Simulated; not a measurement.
## Two runs on GeSi

System: GeSi (2 atoms in the cell).
Method of run A: DFT PBE, scalar-relativistic, plane waves, PAW, no spin polarisation.

The structure derives from a Materials Project entry. Text and figures count atoms from 1; the logs count them from 0 in places.

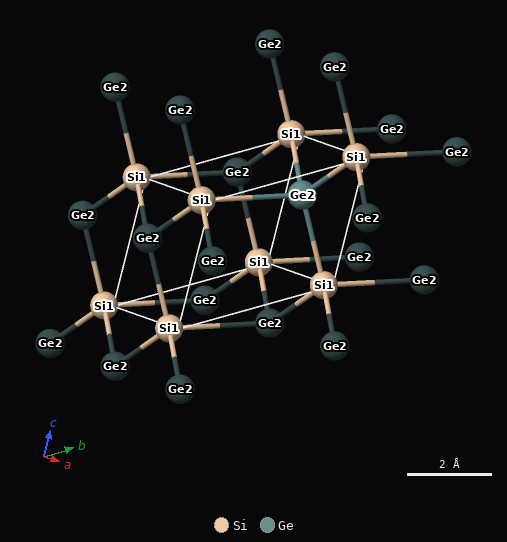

The structure (ball-and-stick view of the cell of the calculation, seen slightly off an axis; neighbours outside the cell are drawn fainter; atoms are numbered from 1 in the order of the input). Near neighbours in the crystal (not all of them lie inside the picture): Si has 4 Ge at 2.31 to 2.62 Å; Ge has 4 Si at 2.31 to 2.62 Å.

## The input, run A
```yaml
crystal:
  lattice:
    - [0.0, 2.77146216, 2.77146216]
    - [2.77146216, 0.0, 2.77146216]
    - [2.77146216, 2.77146216, 0.0]
  atoms:
    - { symbol: Si, position: [0.0106622419, -0.0690285448, 0.0313155998] }
    - { symbol: Ge, position: [0.75, 0.75, 0.75] }
basis:
  ecutwfc: 420
kpoints:
  mp_grid: { grid: [12, 12, 12] }
hamiltonian:
  xc: pbe
scf:
  occupations: { method: gaussian, width: 0.05 }
output:
  forces: true
  stress: true
  eigenvalues: true
```

Command:
```bash
dft run input.yaml --threads 1 --pin off --max-ram 1331MiB --backend cpu --events-out ev --progress --plain --runs-dir out
```

Hardware: 1 thread of an x86-64 CPU, shared host.

## Output, shortened to warnings, some set-up lines, iterations and results (run A)
```
Basis set: ecut = 420 eV, 869 PW (Γ), exchange–correlation on 54×54×54 points (8 copies of the dense FFT grid, shifted against one another)
Symmetry: 1 space group operations
k-points: 868 of 1728 (time reversal used)
Initial density: superposition of atomic densities (neutral atoms: chi_scale 0, normalization atom), corrected by the library's trained network
[...]
SCF iter   1: F=—  HF=-4930.483166 eV  |F-HF|=—  |Δ(HF+E_count)|=         —  Δρ=1.67e-3  dr2=1.34e-3  ethr=1.77e-3  ⟨swp⟩=5.7  Hψ=70599  notcnv=0
SCF iter   2: F=—  HF=-4930.482789 eV  |F-HF|=—  |Δ(HF+E_count)|=   3.77e-4  Δρ=1.10e-3  dr2=5.38e-4  ethr=7.43e-6  ⟨swp⟩=2.0  Hψ=23235  notcnv=0
SCF iter   3: F=—  HF=-4930.482705 eV  |F-HF|=—  |Δ(HF+E_count)|=   8.39e-5  Δρ=4.56e-4  dr2=1.16e-4  ethr=2.99e-6  ⟨swp⟩=2.9  Hψ=19003  notcnv=0
SCF iter   4: F=—  HF=-4930.482680 eV  |F-HF|=—  |Δ(HF+E_count)|=   2.56e-5  Δρ=1.90e-4  dr2=1.45e-5  ethr=6.43e-7  ⟨swp⟩=2.3  Hψ=14292  notcnv=0
SCF iter   5: F=—  HF=-4930.482673 eV  |F-HF|=—  |Δ(HF+E_count)|=   6.42e-6  Δρ=6.20e-5  dr2=2.60e-6  ethr=8.06e-8  ⟨swp⟩=2.5  Hψ=18209  notcnv=0
SCF iter   6: F=—  HF=-4930.482676 eV  |F-HF|=—  |Δ(HF+E_count)|=   2.24e-6  Δρ=2.59e-5  dr2=1.52e-7  ethr=1.45e-8  ⟨swp⟩=2.0  Hψ=14606  notcnv=0
SCF iter   7: F=-4930.482676 eV  HF=-4930.482676 eV  |F-HF|=1.24e-8  |Δ(HF+E_count)|=   1.07e-7  Δρ=9.23e-6  dr2=1.95e-8  ethr=5.56e-10  ⟨swp⟩=5.0  Hψ=49437  notcnv=0
SCF 1 converged in 7 iterations: F = -4930.482676 eV  dr2 = 1.95e-8
SCF converged after 7 iterations
Free energy (F): -4930.482676 eV
Harris-Foulkes:  -4930.482676 eV  (|F-HF|=1.24e-8)
Internal energy: -4930.482505 eV  (E = F + TS)
E sigma→0 (E₀):  -4930.482590 eV
Entropy (-TS):   -0.000171 eV (-0.085 meV/atom)
Fermi energy:    7.955414 eV
--- Per-component energies (eV) ---
  E_band       = -152.091155
  E_kinetic    = 152.011563
  E_local      = -2650.510435  (includes V_loc(G=0)·N_el)
  E_nonlocal   = 445.048435
  E_hartree    = 1164.531537
  E_xc         = -130.845280
  E_vxc        = -111.486208  (∫ρ·V_xc dr)
  E_paw        = -2533.027451  (= ΣΔE_a)
  E_vpaw       = -316.223050  (= ΣTr[D̂ρ^β])
  E_aug_tail   = 0.000385  (compensation charges beyond the density's cutoff)
  E_ewald      = -1377.691258
  E_smearing   = -0.000171  (= −TS)
  E_closure    = -0.000000  (closes the sum)
  Σ components = -4930.482676   (vs F -4930.482676, Δ=0.00e0)
--- Forces (eV/Å), atoms counted from 1 ---
  atom   1  Si     0.71130573    -0.91257761     1.58043884
  atom   2  Ge    -0.71130127     0.91257346    -1.58043499
  max |Σ_I F_I| component: 4.46e-6 eV/Å
--- Stress (GPa, compression-positive) ---
        3.873110       5.018076      -2.965581
        5.018076       3.687229       2.375360
       -2.965581       2.375360       2.858933
  P = ⅓ Tr σ = 3.4731 GPa (34.731 kbar)
```

Run B used a changed input.

## The two runs side by side

```tsv
quantity	run A	run B
outcome	converged	converged
free energy per atom (eV)	−2465.2413	−2465.2141
gap on the mesh (eV)	0.00	0.00
pressure (GPa)	3.47	3.90
largest force (eV/Å)	1.959	2.614
SCF iterations	7	6
irreducible k-points	868	280
plane waves at Γ	869	869
wall time (shared host)	82 s	29 s
```

Which change of the input explains these differences?

The change (lines with − go, lines with + come):
```diff
-    - { symbol: Si, position: [0.0106622419, -0.0690285448, 0.0313155998] }
+    - { symbol: Si, position: [0.0405922915, 0.0405922915, -0.0405922915] }
```

With the same functional and potentials, run B lies 27.2 meV per atom higher. The pressure goes from 3.47 to 3.90 GPa. The largest force goes from 1.959 to 2.614 eV/Å. The SCF takes 6 iterations against 7. The irreducible k-points go from 868 to 280.

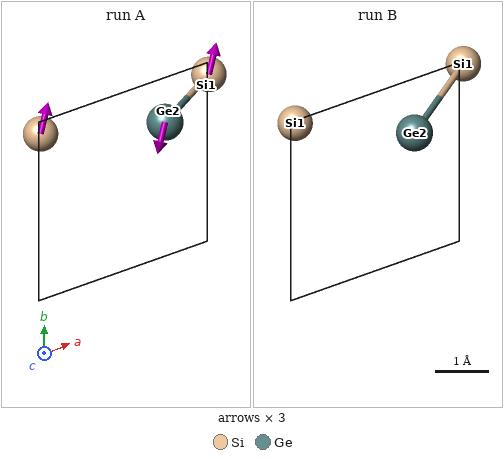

The two input geometries at one scale (ball-and-stick view of the cell of the calculation, along the c axis). The pink arrows on the first give the shifts of the atoms relative to the cell, magnified 3 times. The largest moves, 0.21 Å, are those of Si1 and Ge2. Largest moves by element: Si 0.21 Å, Ge 0.21 Å. The lattice vectors keep their values. Among the contacts that change: Si1–Ge2 2.621 → 2.278 Å.

## Output, shortened to warnings, some set-up lines, iterations and results (run B)
```
Basis set: ecut = 420 eV, 869 PW (Γ), exchange–correlation on 54×54×54 points (8 copies of the dense FFT grid, shifted against one another)
Symmetry: 4 space group operations
k-points: 280 of 1728 (time reversal used)
Initial density: superposition of atomic densities (neutral atoms: chi_scale 0, normalization atom), corrected by the library's trained network
[...]
SCF iter   1: F=—  HF=-4930.428524 eV  |F-HF|=—  |Δ(HF+E_count)|=         —  Δρ=1.33e-3  dr2=7.68e-4  ethr=1.77e-3  ⟨swp⟩=5.7  Hψ=22729  notcnv=0
SCF iter   2: F=—  HF=-4930.428258 eV  |F-HF|=—  |Δ(HF+E_count)|=   2.66e-4  Δρ=9.43e-4  dr2=3.13e-4  ethr=4.27e-6  ⟨swp⟩=2.0  Hψ=7708  notcnv=0
SCF iter   3: F=—  HF=-4930.428225 eV  |F-HF|=—  |Δ(HF+E_count)|=   3.34e-5  Δρ=4.32e-4  dr2=8.59e-5  ethr=1.74e-6  ⟨swp⟩=2.0  Hψ=5064  notcnv=0
SCF iter   4: F=—  HF=-4930.428224 eV  |F-HF|=—  |Δ(HF+E_count)|=   1.14e-6  Δρ=1.61e-4  dr2=9.62e-6  ethr=4.77e-7  ⟨swp⟩=2.0  Hψ=4697  notcnv=0
SCF iter   5: F=—  HF=-4930.428222 eV  |F-HF|=—  |Δ(HF+E_count)|=   1.32e-6  Δρ=5.47e-5  dr2=1.88e-6  ethr=5.34e-8  ⟨swp⟩=2.5  Hψ=5768  notcnv=0
SCF iter   6: F=-4930.428224 eV  HF=-4930.428224 eV  |F-HF|=6.13e-8  |Δ(HF+E_count)|=   1.54e-6  Δρ=1.64e-5  dr2=7.18e-8  ethr=5.56e-10  ⟨swp⟩=3.4  Hψ=15435  notcnv=0
SCF 1 converged in 6 iterations: F = -4930.428224 eV  dr2 = 7.18e-8
SCF converged after 6 iterations
Free energy (F): -4930.428224 eV
Harris-Foulkes:  -4930.428224 eV  (|F-HF|=6.13e-8)
Internal energy: -4930.427981 eV  (E = F + TS)
E sigma→0 (E₀):  -4930.428102 eV
Entropy (-TS):   -0.000243 eV (-0.122 meV/atom)
Fermi energy:    7.904101 eV
--- Per-component energies (eV) ---
  E_band       = -152.198472
  E_kinetic    = 152.084280
  E_local      = -2651.290183  (includes V_loc(G=0)·N_el)
  E_nonlocal   = 445.084412
  E_hartree    = 1164.811431
  E_xc         = -130.879579
  E_vxc        = -111.526657  (∫ρ·V_xc dr)
  E_paw        = -2533.003301  (= ΣΔE_a)
  E_vpaw       = -316.180687  (= ΣTr[D̂ρ^β])
  E_aug_tail   = 0.000378  (compensation charges beyond the density's cutoff)
  E_ewald      = -1377.235418
  E_smearing   = -0.000243  (= −TS)
  E_closure    = 0.000000  (closes the sum)
  Σ components = -4930.428224   (vs F -4930.428224, Δ=0.00e0)
--- Forces (eV/Å), atoms counted from 1 ---
  atom   1  Si    -0.00000000    -0.00000000    -2.61394231
  atom   2  Ge     0.00000000     0.00000000     2.61394283
  max |Σ_I F_I| component: 5.27e-7 eV/Å
--- Stress (GPa, compression-positive) ---
        4.908349      -8.339576       0.000000
       -8.339576       4.908349       0.000000
        0.000000       0.000000       1.896984
  P = ⅓ Tr σ = 3.9046 GPa (39.046 kbar)
```
